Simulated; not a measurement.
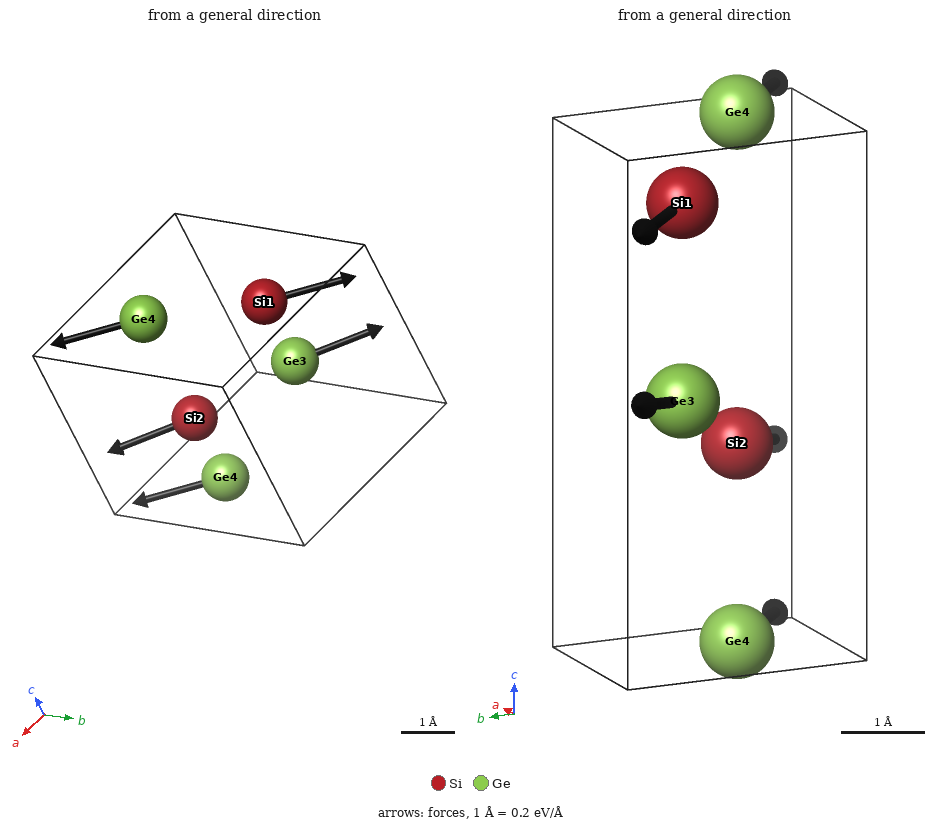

Shown here is a spheres-only view of the crystal, taken from two general directions. The cell (the run's own, in a reduced setting) is drawn as a box. The arrows are the computed forces on the atoms.

System: SiGe. Level of theory and settings: DFT r2SCAN, scalar-relativistic, plane waves, PAW, a basis cut at 500 eV, k-points about 0.24 Å⁻¹ apart, Gaussian smearing of 0.05 eV, no spin polarisation.

Judging by the arrows, is the geometry relaxed?

Answer. No. The atoms still feel forces of up to about 0.28 eV/Å, far above a usual threshold of 0.01 to 0.03 eV/Å.

Which atom feels the largest force?

Answer. Si1, Si2, Ge3 and Ge4, about 0.28 eV/Å.

How do the mean forces compare between the elements?

Answer. Mean magnitudes: about Si 0.28 eV/Å, Ge 0.28 eV/Å.

It derives from a structure listed in the Materials Project. The cell was then strained or its atoms displaced on purpose. It went into a calculation with the program.

The r2SCAN single point behind this (4 atoms in its input) took 48 s of wall time on one thread of AMD EPYC (Zen 3), with a peak memory of 0.64 GiB. The host was shared, so the time is rough. The program was a development build.
